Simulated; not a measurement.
# Geometry relaxation, with input and output: SnSe (part 1 of 2)

- system: SnSe (8 atoms in the cell)
- method: DFT r2SCAN, scalar-relativistic, plane waves, PAW

The structure derives from a Materials Project entry. The run did not end well. Figures and captions count atoms from 1; the log counts them from 0 in places.

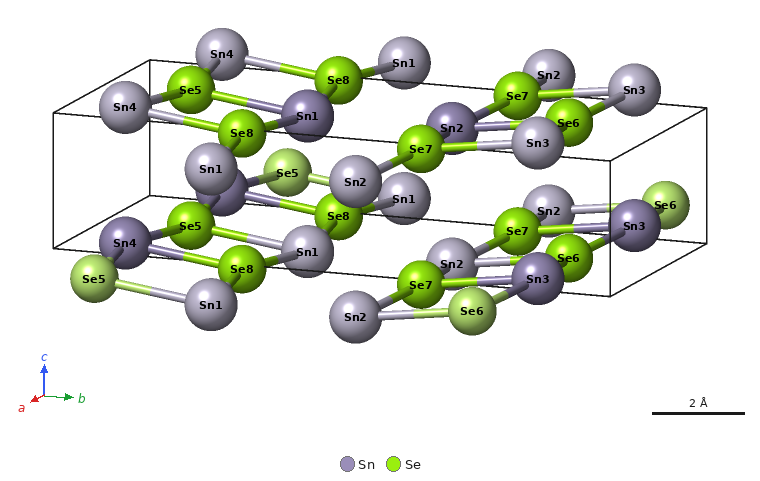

Fig. 1: The structure as given in the input (ball-and-stick view of the cell of the calculation, seen slightly off an axis; neighbours outside the cell are drawn fainter; atoms are numbered from 1 in the order of the input). An atom can appear more than once, as a periodic image.

Input
```yaml
crystal:
  lattice:
    - [5.744179, 0.0, 0.0]
    - [0.0, 13.13297, 0.0]
    - [0.0, 0.0, 3.045758]
  atoms:
    - { symbol: Sn, position: [0.5, 0.370242, 0.913276] }
    - { symbol: Sn, position: [0.5, 0.629758, 0.913276] }
    - { symbol: Sn, position: [0.0, 0.870242, 0.086724] }
    - { symbol: Sn, position: [0.0, 0.129758, 0.086724] }
    - { symbol: Se, position: [0.5, 0.160812, 0.030988] }
    - { symbol: Se, position: [0.5, 0.839188, 0.030988] }
    - { symbol: Se, position: [0.0, 0.660812, 0.969012] }
    - { symbol: Se, position: [0.0, 0.339188, 0.969012] }
basis:
  ecutwfc: 500
kpoints:
  mp_grid: { grid: [6, 4, 12] }
hamiltonian:
  xc: r2scan
scf:
  occupations: { method: gaussian, width: 0.1 }
output:
  forces: true
  stress: true
  eigenvalues: true
  write_density: true
  write_potential: true
  elf: true
  volumetric_format: npy
relax:
  adjacent_minimum: "off"
  f_tol: 0.005
  max_steps: 80
  cell: { stress_tol: 0.05 }
```

Machine: 2 threads of Arm Neoverse V2, 24 GiB of memory available, shared host.

Launched with:
```bash
dft run input.yaml --threads 2 --pin off --max-ram 5120MiB --backend cpu --events-out ev --progress --plain --runs-dir out
```

The program's output
```
Engine: dft, aarch64-unknown-linux-gnu
Pseudopotentials: kind: paw
Pseudopotential: Sn, paw, valence charge 14, recommended cutoff 500 eV (meta_gga), Sn.paw
Pseudopotential: Se, paw, valence charge 16, recommended cutoff 500 eV (meta_gga), Se.paw
Functional definition: r2SCAN
  parameter k0 = 0.174
  parameter k1 = 0.065
  parameter a1 = 4.9479
  exchange = r2scan_x(k0 = k0, k1 = k1, a1 = a1)
  correlation = r2scan_c
Crystal: 8 atoms, lattice volume = 229.766 Å³
Basis set: ecut = 500 eV, 5861 PW (Γ), exchange–correlation on 180×384×96 points (64 copies of the dense FFT grid, shifted against one another)
Bands: 72, of which v1, the nominal top of the filled ones, is band 60 counted from 1 (59 counted from 0)
Symmetry: 8 space group operations
Space group: Pmmn (ITA 59), of the structure as read, at distance tolerance 6.1e-5 Å
k-points: 84 of 288
Non-local potential: Sn, projectors of the file, l = 0: 2, l = 1: 2, l = 2: 2, l = 3: 2
Non-local potential: Se, projectors of the file, l = 0: 2, l = 1: 2, l = 2: 3, l = 3: 1
PAW form: soft (Blöchl's): semilocal exchange-correlation on the pseudo side does not see the compensation charge
PAW frozen core: Sn, regenerated for the run's functional (the file was generated under x = pbe(κ = 0.804, μ = 0.2195149727645171), c = pbe(β = 0.06672455060314922))
PAW frozen core: Se, regenerated for the run's functional (the file was generated under x = pbe(κ = 0.804, μ = 0.2195149727645171), c = pbe(β = 0.06672455060314922))
PAW one-centre angular grid: Sn, 590 points (default); XC on 249 of its mesh's 2787 points in the sphere
PAW one-centre angular grid: Se, 590 points (default); XC on 160 Gauss nodes
Initial density: superposition of atomic densities (neutral atoms: chi_scale 0, normalization atom), corrected by the library's trained network
Initial wavefunctions: pseudopotential atomic-orbital guess
Functional: x = r2scan, c = r2scan; τ floored in thin density (d = 2e-4 eV/Å³)
SCF iter   1: F=—  HF=-46068.032050 eV  |F-HF|=—  |Δ(HF+E_count)|=         —  Δρ=5.80e-3  dr2=1.03e-1  dr2_τ=8.03e-3  ethr=1.77e-3  ⟨swp⟩=6.8  Hψ=23155  notcnv=0  defer=57
preconditioner: auto → LDOS  [metal: Δε(μ)=0.029 eV  Ē_g=17.375 eV  σ=0.100 eV  W_gap=0.16  n_scr=60 (ndim 8)  ℏωp=21.9 eV  f_vac=0.080  D(μ)=2.34/eV (n_scr^D=10)  β→1.0]
SCF iter   2: F=—  HF=-46068.068372 eV  |F-HF|=—  |Δ(HF+E_count)|=   3.63e-2  Δρ=1.98e-3  dr2=1.16e-2  dr2_τ=1.20e-3  ethr=8.61e-5  ⟨swp⟩=2.0  Hψ=12590  notcnv=0  defer=430
SCF iter   3: F=—  HF=-46068.061505 eV  |F-HF|=—  |Δ(HF+E_count)|=   6.87e-3  Δρ=5.93e-4  dr2=8.96e-4  dr2_τ=2.94e-5  ethr=9.70e-6  ⟨swp⟩=2.0  Hψ=10660  notcnv=0  defer=430
SCF iter   4: F=—  HF=-46068.061004 eV  |F-HF|=—  |Δ(HF+E_count)|=   5.01e-4  Δρ=1.68e-4  dr2=4.63e-5  dr2_τ=6.76e-7  ethr=7.46e-7  ⟨swp⟩=2.0  Hψ=10659  notcnv=0  defer=430
SCF iter   5: F=—  HF=-46068.061059 eV  |F-HF|=—  |Δ(HF+E_count)|=   5.59e-5  Δρ=4.46e-5  dr2=4.92e-6  dr2_τ=1.16e-7  ethr=3.86e-8  ⟨swp⟩=2.0  Hψ=8979  notcnv=0  defer=430
SCF iter   6: F=—  HF=-46068.061061 eV  |F-HF|=—  |Δ(HF+E_count)|=   1.93e-6  Δρ=1.47e-5  dr2=5.57e-7  dr2_τ=1.35e-8  ethr=4.10e-9  ⟨swp⟩=3.2  Hψ=11268  notcnv=0  defer=430
SCF iter   7: F=-46068.061062 eV  HF=-46068.061062 eV  |F-HF|=1.48e-8  |Δ(HF+E_count)|=   3.67e-7  Δρ=3.16e-6  dr2=2.08e-8  dr2_τ=8.94e-10  ethr=8.33e-11  ⟨swp⟩=15.4  Hψ=43904  notcnv=0
SCF 1 converged in 7 iterations: F = -46068.061062 eV  dr2 = 2.08e-8
  greatest PAW one-centre occupation: 1.000 electrons in one spin orbital (limit 2), on the Se atom at site 6 (counted from 0), in its partial waves of l = 2
relax step   1: F+E_penalty+E_count = -46068.06106175 eV  Δ(F+E_penalty+E_count) = +0.000e0 eV  max|allowed force component| = 1.728e-1 eV/Å  Δτ_max = 0.0000 Å  P = -1.335 GPa  Ω = 229.766 Å³  (7 SCF iters, dr2 threshold 1.00e-7 eV, accepted)
Crystal: 8 atoms, lattice volume = 218.397 Å³
Basis set: ecut = 500 eV, 5591 PW (Γ), exchange–correlation on 180×384×96 points (64 copies of the dense FFT grid, shifted against one another)
Initial density: handed on by an earlier stage of this run
Initial wavefunctions: those handed on with the density
iter 1 solved again at ethr=1.33e-4 eV; its pass at ethr=3.10e-3 eV (dr2=1.60e-1 eV) is discarded
SCF iter   1: F=—  HF=-46067.710007 eV  |F-HF|=—  |Δ(HF+E_count)|=         —  Δρ=8.08e-3  dr2=1.64e-1  dr2_τ=8.40e-1  ethr=1.33e-4  ⟨swp⟩=2.3  Hψ=29983  notcnv=0
preconditioner: auto → LDOS  [metal: Δε(μ)=0.048 eV  Ē_g=17.620 eV  σ=0.100 eV  W_gap=0.26  n_scr=58 (ndim 8)  ℏωp=22.5 eV  f_vac=0.051  D(μ)=1.94/eV (n_scr^D=10)  β→1.0]
SCF iter   2: F=—  HF=-46068.332368 eV  |F-HF|=—  |Δ(HF+E_count)|=   6.22e-1  Δρ=7.32e-3  dr2=1.62e-1  dr2_τ=4.00e-3  ethr=1.33e-4  ⟨swp⟩=3.8  Hψ=14503  notcnv=0  defer=1
SCF iter   3: F=—  HF=-46068.276706 eV  |F-HF|=—  |Δ(HF+E_count)|=   5.57e-2  Δρ=1.92e-3  dr2=8.35e-3  dr2_τ=6.28e-5  ethr=1.33e-4  ⟨swp⟩=2.0  Hψ=10697  notcnv=0  defer=128
SCF iter   4: F=—  HF=-46068.277969 eV  |F-HF|=—  |Δ(HF+E_count)|=   1.26e-3  Δρ=5.96e-4  dr2=1.29e-3  dr2_τ=1.88e-5  ethr=6.96e-6  ⟨swp⟩=2.0  Hψ=9334  notcnv=0  defer=128
SCF iter   5: F=—  HF=-46068.277726 eV  |F-HF|=—  |Δ(HF+E_count)|=   2.43e-4  Δρ=1.94e-4  dr2=1.57e-4  dr2_τ=4.06e-6  ethr=1.07e-6  ⟨swp⟩=2.0  Hψ=10923  notcnv=0  defer=128
SCF iter   6: F=—  HF=-46068.277718 eV  |F-HF|=—  |Δ(HF+E_count)|=   7.42e-6  Δρ=5.78e-5  dr2=5.65e-6  dr2_τ=2.03e-7  ethr=1.30e-7  ⟨swp⟩=2.0  Hψ=9240  notcnv=0  defer=128
SCF iter   7: F=-46068.277724 eV  HF=-46068.277724 eV  |F-HF|=6.78e-8  |Δ(HF+E_count)|=   5.85e-6  Δρ=1.38e-5  dr2=5.66e-7  dr2_τ=2.38e-8  ethr=6.67e-10  ⟨swp⟩=14.8  Hψ=55084  notcnv=0
SCF 2 converged in 7 iterations: F = -46068.277724 eV  dr2 = 5.66e-7
  greatest PAW one-centre occupation: 1.000 electrons in one spin orbital (limit 2), on the Se atom at site 7 (counted from 0), in its partial waves of l = 2
relax step   2: F+E_penalty+E_count = -46068.27772426 eV  Δ(F+E_penalty+E_count) = -2.167e-1 eV  max|allowed force component| = 1.538e-1 eV/Å  Δτ_max = 0.1343 Å  P = +0.211 GPa  Ω = 218.397 Å³  energy of the carried Pulay correction = +3.737e-4 eV  (7 SCF iters, dr2 threshold 8.00e-7 eV, accepted)
Crystal: 8 atoms, lattice volume = 210.919 Å³
Basis set: ecut = 500 eV, 5365 PW (Γ), exchange–correlation on 180×384×96 points (64 copies of the dense FFT grid, shifted against one another)
iter 1 solved again at ethr=2.68e-4 eV; its pass at ethr=3.10e-3 eV (dr2=3.22e-1 eV) is discarded
SCF iter   1: F=—  HF=-46067.708005 eV  |F-HF|=—  |Δ(HF+E_count)|=         —  Δρ=1.21e-2  dr2=3.29e-1  dr2_τ=1.24e0  ethr=2.68e-4  ⟨swp⟩=1.9  Hψ=30191  notcnv=0
preconditioner: auto → LDOS  [metal: Δε(μ)=0.019 eV  Ē_g=17.638 eV  σ=0.100 eV  W_gap=0.11  n_scr=58 (ndim 8)  ℏωp=22.9 eV  f_vac=0.026  D(μ)=1.64/eV (n_scr^D=6)  β→1.0]
SCF iter   2: F=—  HF=-46068.487356 eV  |F-HF|=—  |Δ(HF+E_count)|=   7.79e-1  Δρ=1.16e-2  dr2=6.34e-1  dr2_τ=8.47e-3  ethr=2.68e-4  ⟨swp⟩=3.8  Hψ=14369  notcnv=0  defer=10
SCF iter   3: F=—  HF=-46068.307425 eV  |F-HF|=—  |Δ(HF+E_count)|=   1.80e-1  Δρ=3.57e-3  dr2=4.00e-2  dr2_τ=9.57e-5  ethr=2.68e-4  ⟨swp⟩=3.0  Hψ=11081  notcnv=0  defer=132
SCF iter   4: F=—  HF=-46068.302689 eV  |F-HF|=—  |Δ(HF+E_count)|=   4.74e-3  Δρ=1.26e-3  dr2=5.31e-3  dr2_τ=1.79e-4  ethr=3.34e-5  ⟨swp⟩=2.0  Hψ=9674  notcnv=0  defer=145
SCF iter   5: F=—  HF=-46068.301215 eV  |F-HF|=—  |Δ(HF+E_count)|=   1.47e-3  Δρ=1.88e-4  dr2=8.88e-5  dr2_τ=7.37e-6  ethr=4.42e-6  ⟨swp⟩=2.0  Hψ=9148  notcnv=0  defer=145
SCF iter   6: F=—  HF=-46068.301258 eV  |F-HF|=—  |Δ(HF+E_count)|=   4.33e-5  Δρ=5.16e-5  dr2=3.14e-6  dr2_τ=1.61e-7  ethr=7.40e-8  ⟨swp⟩=2.0  Hψ=10844  notcnv=0  defer=145
SCF iter   7: F=-46068.301265 eV  HF=-46068.301265 eV  |F-HF|=2.45e-7  |Δ(HF+E_count)|=   7.14e-6  Δρ=1.41e-5  dr2=3.89e-7  dr2_τ=1.87e-8  ethr=6.67e-10  ⟨swp⟩=15.2  Hψ=58266  notcnv=0
SCF 3 converged in 7 iterations: F = -46068.301265 eV  dr2 = 3.89e-7
relax step   3: F+E_penalty+E_count = -46068.30126488 eV  Δ(F+E_penalty+E_count) = -2.354e-2 eV  max|allowed force component| = 1.724e-1 eV/Å  Δτ_max = 0.1950 Å  P = +0.399 GPa  Ω = 210.919 Å³  energy of the carried Pulay correction = +6.300e-4 eV  (7 SCF iters, dr2 threshold 8.00e-7 eV, accepted)
Crystal: 8 atoms, lattice volume = 216.736 Å³
Basis set: ecut = 500 eV, 5503 PW (Γ), exchange–correlation on 180×384×96 points (64 copies of the dense FFT grid, shifted against one another)
iter 1 solved again at ethr=9.08e-5 eV; its pass at ethr=3.10e-3 eV (dr2=1.09e-1 eV) is discarded
SCF iter   1: F=—  HF=-46068.041010 eV  |F-HF|=—  |Δ(HF+E_count)|=         —  Δρ=6.23e-3  dr2=1.10e-1  dr2_τ=1.84e-1  ethr=9.08e-5  ⟨swp⟩=2.2  Hψ=28199  notcnv=0
preconditioner: auto → LDOS  [metal: Δε(μ)=0.048 eV  Ē_g=17.526 eV  σ=0.100 eV  W_gap=0.25  n_scr=58 (ndim 8)  ℏωp=22.6 eV  f_vac=0.046  D(μ)=2.07/eV (n_scr^D=10)  β→1.0]
SCF iter   2: F=—  HF=-46068.386590 eV  |F-HF|=—  |Δ(HF+E_count)|=   3.46e-1  Δρ=5.67e-3  dr2=1.80e-1  dr2_τ=2.15e-3  ethr=9.08e-5  ⟨swp⟩=3.0  Hψ=13842  notcnv=0  defer=1
SCF iter   3: F=—  HF=-46068.337902 eV  |F-HF|=—  |Δ(HF+E_count)|=   4.87e-2  Δρ=1.27e-3  dr2=5.61e-3  dr2_τ=4.38e-5  ethr=9.08e-5  ⟨swp⟩=2.0  Hψ=10451  notcnv=0  defer=70
SCF iter   4: F=—  HF=-46068.337735 eV  |F-HF|=—  |Δ(HF+E_count)|=   1.67e-4  Δρ=3.61e-4  dr2=3.05e-4  dr2_τ=1.69e-5  ethr=4.67e-6  ⟨swp⟩=2.0  Hψ=9366  notcnv=0  defer=70
SCF iter   5: F=—  HF=-46068.337748 eV  |F-HF|=—  |Δ(HF+E_count)|=   1.21e-5  Δρ=8.78e-5  dr2=1.85e-5  dr2_τ=1.77e-6  ethr=2.54e-7  ⟨swp⟩=2.0  Hψ=9329  notcnv=0  defer=70
SCF iter   6: F=-46068.337747 eV  HF=-46068.337746 eV  |F-HF|=6.44e-7  |Δ(HF+E_count)|=   1.72e-6  Δρ=1.60e-5  dr2=4.31e-7  dr2_τ=3.07e-8  ethr=6.67e-10  ⟨swp⟩=12.2  Hψ=51564  notcnv=0
SCF 4 converged in 6 iterations: F = -46068.337747 eV  dr2 = 4.31e-7
relax step   4: F+E_penalty+E_count = -46068.33774650 eV  Δ(F+E_penalty+E_count) = -3.648e-2 eV  max|allowed force component| = 2.957e-2 eV/Å  Δτ_max = 0.1084 Å  P = -0.177 GPa  Ω = 216.736 Å³  energy of the carried Pulay correction = +4.299e-4 eV  (6 SCF iters, dr2 threshold 8.00e-7 eV, accepted)
Crystal: 8 atoms, lattice volume = 215.301 Å³
Basis set: ecut = 500 eV, 5467 PW (Γ), exchange–correlation on 180×384×96 points (64 copies of the dense FFT grid, shifted against one another)
iter 1 solved again at ethr=3.43e-6 eV; its pass at ethr=3.10e-3 eV (dr2=4.11e-3 eV) is discarded
SCF iter   1: F=—  HF=-46068.324711 eV  |F-HF|=—  |Δ(HF+E_count)|=         —  Δρ=1.15e-3  dr2=3.94e-3  dr2_τ=1.39e-2  ethr=3.43e-6  ⟨swp⟩=2.1  Hψ=26328  notcnv=0
preconditioner: auto → LDOS  [metal: Δε(μ)=0.026 eV  Ē_g=17.575 eV  σ=0.100 eV  W_gap=0.15  n_scr=58 (ndim 8)  ℏωp=22.6 eV  f_vac=0.040  D(μ)=1.74/eV (n_scr^D=10)  β→1.0]
SCF iter   2: F=—  HF=-46068.341675 eV  |F-HF|=—  |Δ(HF+E_count)|=   1.70e-2  Δρ=1.20e-3  dr2=6.56e-3  dr2_τ=1.07e-4  ethr=3.28e-6  ⟨swp⟩=2.9  Hψ=12259  notcnv=0
SCF iter   3: F=—  HF=-46068.339841 eV  |F-HF|=—  |Δ(HF+E_count)|=   1.83e-3  Δρ=4.19e-4  dr2=6.25e-4  dr2_τ=1.77e-6  ethr=3.28e-6  ⟨swp⟩=2.0  Hψ=9410  notcnv=0
SCF iter   4: F=—  HF=-46068.339748 eV  |F-HF|=—  |Δ(HF+E_count)|=   9.30e-5  Δρ=1.17e-4  dr2=6.07e-5  dr2_τ=1.33e-6  ethr=5.21e-7  ⟨swp⟩=2.0  Hψ=9367  notcnv=0
SCF iter   5: F=—  HF=-46068.339759 eV  |F-HF|=—  |Δ(HF+E_count)|=   1.10e-5  Δρ=2.98e-5  dr2=3.21e-6  dr2_τ=1.46e-7  ethr=5.06e-8  ⟨swp⟩=2.0  Hψ=9411  notcnv=0
SCF iter   6: F=-46068.339759 eV  HF=-46068.339759 eV  |F-HF|=8.48e-9  |Δ(HF+E_count)|=   3.86e-7  Δρ=7.61e-6  dr2=1.30e-7  dr2_τ=2.24e-9  ethr=2.10e-10  ⟨swp⟩=10.4  Hψ=47133  notcnv=0
SCF 5 converged in 6 iterations: F = -46068.339759 eV  dr2 = 1.30e-7
relax step   5: F+E_penalty+E_count = -46068.33975854 eV  Δ(F+E_penalty+E_count) = -2.012e-3 eV  max|allowed force component| = 1.820e-2 eV/Å  Δτ_max = 0.0171 Å  P = +0.083 GPa  Ω = 215.301 Å³  energy of the carried Pulay correction = +4.788e-4 eV  (6 SCF iters, dr2 threshold 2.52e-7 eV, accepted)
Crystal: 8 atoms, lattice volume = 215.579 Å³
Basis set: ecut = 500 eV, 5475 PW (Γ), exchange–correlation on 180×384×96 points (64 copies of the dense FFT grid, shifted against one another)
iter 1 solved again at ethr=3.90e-7 eV; its pass at ethr=3.10e-3 eV (dr2=4.67e-4 eV) is discarded
SCF iter   1: F=—  HF=-46068.339223 eV  |F-HF|=—  |Δ(HF+E_count)|=         —  Δρ=3.54e-4  dr2=4.62e-4  dr2_τ=7.47e-4  ethr=3.90e-7  ⟨swp⟩=2.0  Hψ=25301  notcnv=0
preconditioner: auto → LDOS  [metal: Δε(μ)=0.034 eV  Ē_g=17.561 eV  σ=0.100 eV  W_gap=0.19  n_scr=58 (ndim 8)  ℏωp=22.6 eV  f_vac=0.040  D(μ)=1.78/eV (n_scr^D=10)  β→1.0]
SCF iter   2: F=—  HF=-46068.340171 eV  |F-HF|=—  |Δ(HF+E_count)|=   9.47e-4  Δρ=3.86e-4  dr2=9.26e-4  dr2_τ=1.06e-5  ethr=3.85e-7  ⟨swp⟩=2.7  Hψ=11225  notcnv=0
SCF iter   3: F=—  HF=-46068.339938 eV  |F-HF|=—  |Δ(HF+E_count)|=   2.33e-4  Δρ=1.23e-4  dr2=7.83e-5  dr2_τ=1.21e-7  ethr=3.85e-7  ⟨swp⟩=2.0  Hψ=9411  notcnv=0
SCF iter   4: F=—  HF=-46068.339923 eV  |F-HF|=—  |Δ(HF+E_count)|=   1.46e-5  Δρ=2.50e-5  dr2=1.86e-6  dr2_τ=7.49e-8  ethr=6.53e-8  ⟨swp⟩=2.0  Hψ=9411  notcnv=0
SCF iter   5: F=—  HF=-46068.339950 eV  |F-HF|=—  |Δ(HF+E_count)|=   2.66e-5  Δρ=5.13e-6  dr2=1.02e-7  dr2_τ=3.16e-9  ethr=1.55e-9  ⟨swp⟩=2.0  Hψ=9426  notcnv=0
```

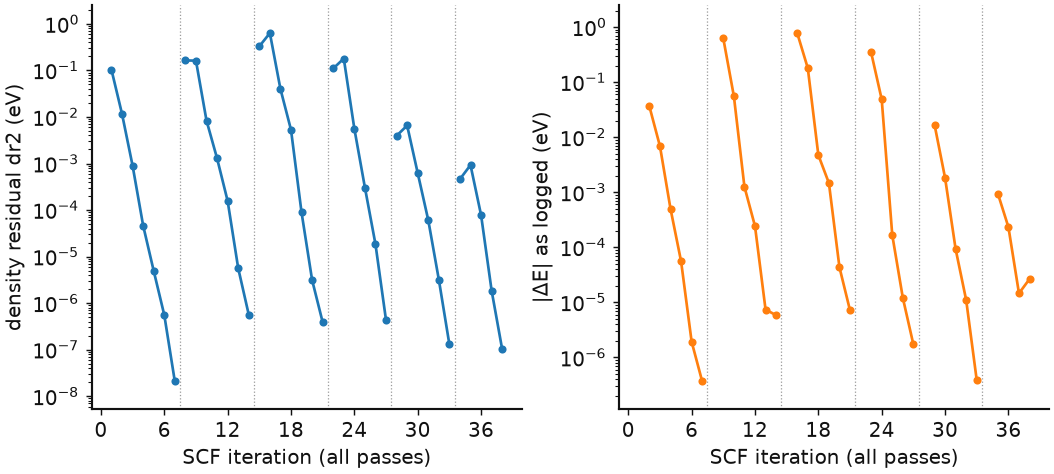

Fig. 2: Convergence of the self-consistent field: density residual dr2 and size of the energy change against the SCF iteration. Dotted lines part the SCF passes that the log prints in full.
